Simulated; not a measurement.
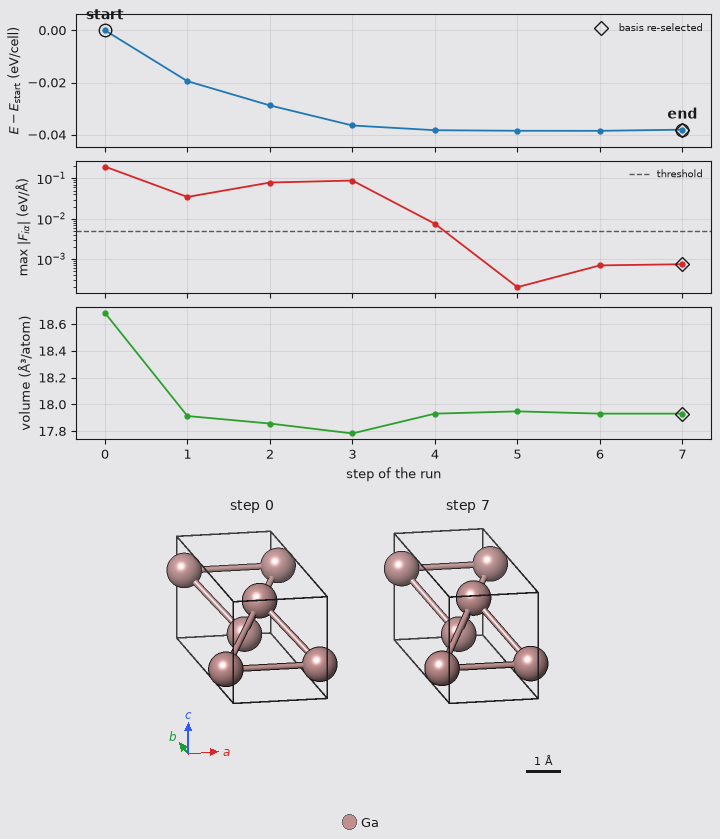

First and last geometry of a relaxation of a crystal of Ga (set up in Cmcm), with the history of the run. The picture is a ball-and-stick view of the conventional cell (2 times the calculation's cell), seen slightly off an axis. Lengths and directions refer to the drawn axes.

Computed with an electronic-structure code, DFT PBEsol, scalar-relativistic, plane waves, PAW. Set-up: plane-wave cutoff 420 eV; k-point mesh 16 × 16 × 14; occupations gaussian; smearing width 0.1 eV; no spin polarisation; cell and atoms relaxed; force threshold 0.005 eV/Å; at most 80 steps.

Read the history and describe the run.

Answer. It converged. The largest moves relative to the cell, 0.007 Å, are those of Ga atoms. The volume changes by −4.0 %, with a 2.900 → 2.738 Å (−5.6 %), b 8.130 → 7.905 Å (−2.8 %), c 3.170 → 3.314 Å (+4.5 %). Some distances before and after: Ga–Ga 2.900 → 2.738 Å, Ga–Ga 2.869 → 2.827 Å, Ga–Ga 2.681 → 2.688 Å. The space group stays Cmcm (No. 63). The energy falls by 38.1 meV per cell of the calculation in 6 accepted moves (7 points after the start). The largest force component goes from 0.2 to 0.00075 eV/Å. Pressure: −1.91 GPa at the start and 0.01 GPa at the end. At 1 point the geometry stayed and the basis and grid were re-selected for the new cell (energy shift of 0.4 meV per cell of the calculation at most each time). Cost: 3.5 min on 1 thread of Arm Neoverse V1 (shared host), peak memory 0.6 GiB.
